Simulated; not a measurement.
System: Tl, space group P6_3/mmc (No. 194).

Starting cell:
```
Tl
1.0
     3.45600    0.00000    0.00000
    -1.72800    2.99298    0.00000
     0.00000    0.00000    5.52500
Tl
2
Cartesian
  0.0000 1.9953 1.3813
  1.7280 0.9977 4.1438
```

Method: periodic Kohn-Sham DFT of a crystal at fixed atoms, scaled to the stated factor times the given cell; pressure positive in compression, energy less spherical unpolarised free atoms. Level: PBE, no spin-orbit coupling.

method all-electron LAPW; relativity scalar; k mesh 11×11×6; occupations Fermi–Dirac; smearing width 0.05 eV; basis error target 0.5 (meV/atom); nucleus Gaussian.

V(given) is 28.57 Å³/atom.

What does the calculation give for the energy less free atoms and pressure against V/V(given)? The V/V(given) takes the values 0.941, 0.970, 1.000, 1.030, 1.060.

The energy less free atoms falls from −2.1510 eV/atom at V/V(given) 0.941 to −2.2223 eV/atom at 1.060. The pressure falls from 6.240 GPa at V/V(given) 0.941 to 1.048 GPa at 1.060.

```
V/V(given)  energy less free atoms (eV/atom)  pressure (GPa)
     0.941                           -2.1510           6.240
     0.970                           -2.1794           4.604
     1.000                           -2.2002           3.208
     1.030                           -2.2141           2.035
     1.060                           -2.2223           1.048
```

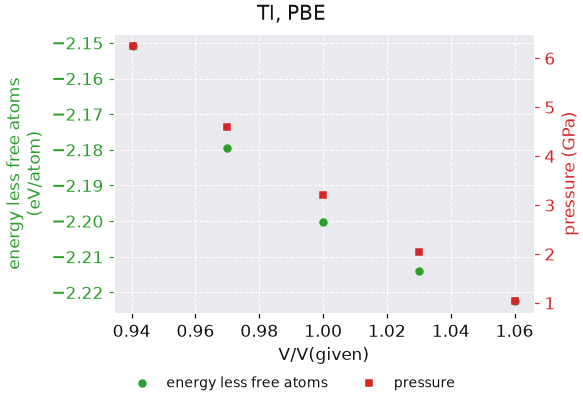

Keep in mind: no spin-orbit coupling on heavy atoms; the volumes run don't bracket the minimum of the energy, so any equilibrium value is extrapolated; the atomic fractions, and in a volume scan the shape, are frozen while scaling, which makes layered, chain and framework solids too stiff.

Cost: 4 timed runs behind this (inputs of 2 atoms) needed 21 to 51 s of wall time each, on one thread (processor not recorded). Launch command: `dft run input.yaml --threads 1 --pin off --max-ram 2048MiB --backend cpu --events-out ev --progress --plain --runs-dir out`. The program was a development build.
